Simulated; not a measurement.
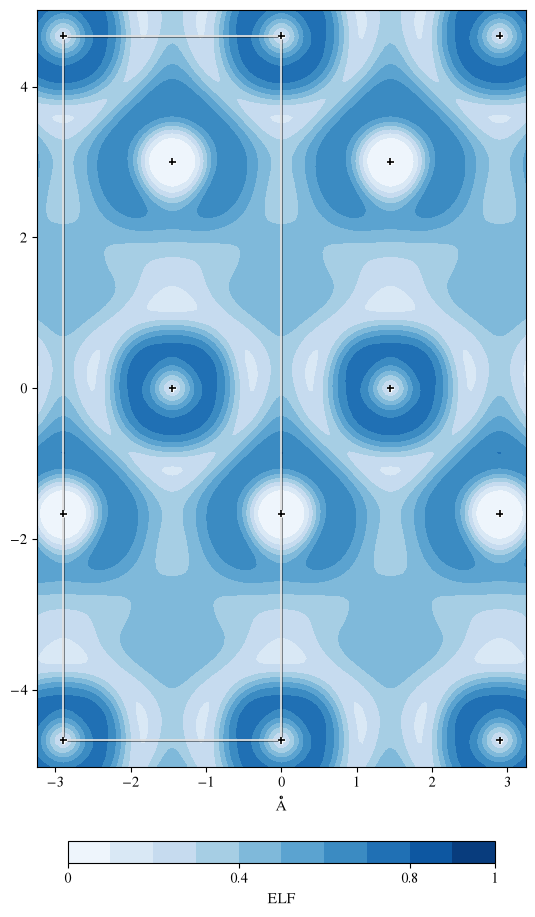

The ELF on a plane through atoms (crosses mark nuclei in the plane).

Computed with an electronic-structure code, DFT r2SCAN, scalar-relativistic, plane waves, PAW.

Candidates:
A. LaIr$_{3}$, a = 5.39 Å, b = 5.39 Å, c = 26.56 Å, α = 90.00°, β = 90.00°, γ = 120.00°. Space group R-3m; a cell that goes back to a database of computed crystals (as listed there, or changed since), not necessarily the ambient phase; computed without spin polarisation.
B. Re$_{3}$B, a = 2.90 Å, b = 9.34 Å, c = 7.29 Å, α = 90.00°, β = 90.00°, γ = 90.00°. Space group Cmcm; computed without spin polarisation.

Q: Which system is this?

A: Candidate B: Re$_{3}$B on the (001) plane of the conventional cell, which holds Re and B. Re–B (2.21 Å): the ELF peaks at about 0.65 in the valence shell of B, 0.7 Å from its nucleus, and is about 0.35 at the midpoint.

Wall-clock times: r2SCAN single point (8 atoms), 1.9 min; r2SCAN cell relaxation (12 atoms), 6.4 min. They ran on 4 threads of Arm Neoverse V2. Each time covers all that its run computed. The hosts were shared, and the program was a development build.
